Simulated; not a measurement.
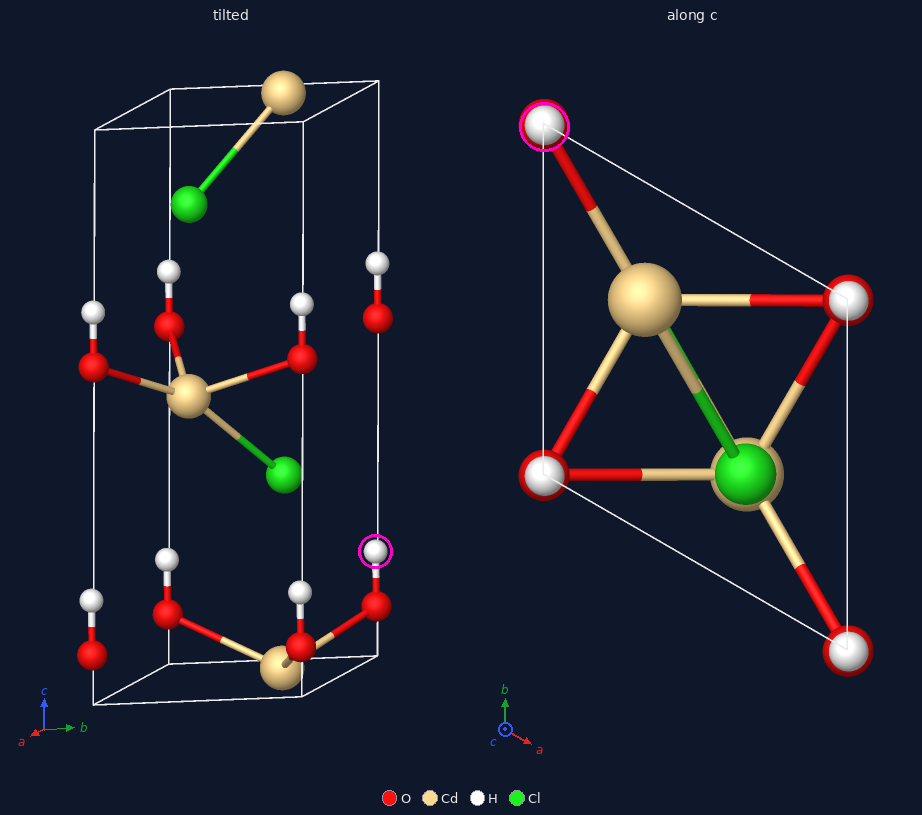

Shown here is a ball-and-stick view of the crystal, taken slightly off an axis and along the c axis. Thin lines show the unit cell, with boundary atoms drawn in all their periodic places.

Lattice: a = 3.697 Å, b = 3.693 Å, c = 10.257 Å, α = 89.44°, β = 90.39°, γ = 120.02°.

What is the chemical formula?

Answer. CdHClO. The cell holds 2 Cd, 2 H, 2 Cl, 2 O, counting shared atoms by their share.

Which atom does the ring mark, and what are its neighbours?

Answer. It is a hydrogen atom, bonded to one O at about 1.0 Å.

In how many dimensions do the bonds extend?

Answer. The contacts within bonding distance build CdHClO layers parallel to (001).

The structure comes from a structure based on an entry of the Crystallography Open Database. The geometry was optimised with the program, DFT PBE+D3(BJ), scalar-relativistic, plane waves, PAW.

The PBE+D3(BJ) cell relaxation behind this (8 atoms in its input) needed 14 s on 2 threads of Intel Xeon 6975P-C (Granite Rapids), with a peak memory of 0.52 GiB. The host was shared, so the time is rough. The program was a development build.
